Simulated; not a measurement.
System: rocksalt LiF, space group Fm-3m, 2 atoms in the primitive cell, relaxed with r2SCAN; unstrained, cubic a = 3.990 Å. The cell is strained along y with the other two lengths held; symmetry fixes the atoms. Points keep the names of the unstrained cell; those that the strain makes unlike carry their directions on the cubic axes x, y, z. Level of theory: PBE, built-in PAW set, no spin polarisation, no spin-orbit coupling, 10×10×10 k mesh, 420 eV cutoff.

At 0 % the lowest conduction levels at the points plotted lie 9.35 eV (Γ), 10.95 eV (L), 15.09 eV (X [010]) and 15.09 eV (X [100]/[001]) above the valence top at Γ.

### How does each level move from 0 % to +5.31 %?

Γ falls by 0.54 eV, L falls by 0.33 eV, X [010] falls by 1.14 eV and X [100]/[001] falls by 0.22 eV. Unstrained, the X points are equivalent. At +5.31 % the lowest conduction level is 13.95 eV at X [010] and 14.87 eV at X [100]/[001] above the valence top, a splitting of 0.92 eV, or 172 meV for each 1 % of strain on average. The lowest is the one at Γ, over the whole range, so among these points the gap stays direct.

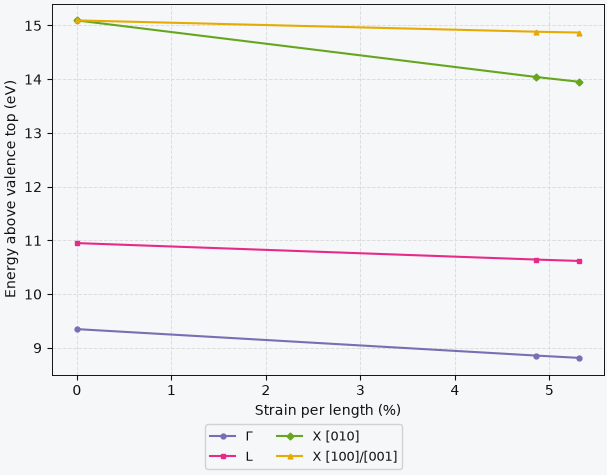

Lowest conduction level at each named k point, counted from the valence-band top at Γ.

```csv
strain,Γ (eV),L (eV),X [010] (eV),X [100]/[001] (eV)
0 %,9.35,10.95,15.09,15.09
+4.86 %,8.86,10.64,14.04,14.88
+5.31 %,8.81,10.62,13.95,14.87
```

The strain splits the threefold valence top at Γ, and levels count from its highest part. LDA, GGA and most meta-GGA functionals understate gaps. The usual form of LiF is rocksalt.

Time and hardware: 3 timed runs behind this (PBE single point; inputs of 2 atoms) took 0.35 to 0.95 s of wall time each, on 4 threads of Arm Neoverse N1 or Intel Xeon 6975P-C (Granite Rapids). Launch command: `dft run input.yaml --threads 4 --pin off --max-ram 5529MiB --backend cpu --events-out ev --progress --plain --runs-dir out`. The hosts were shared with other jobs. The program was a development build.
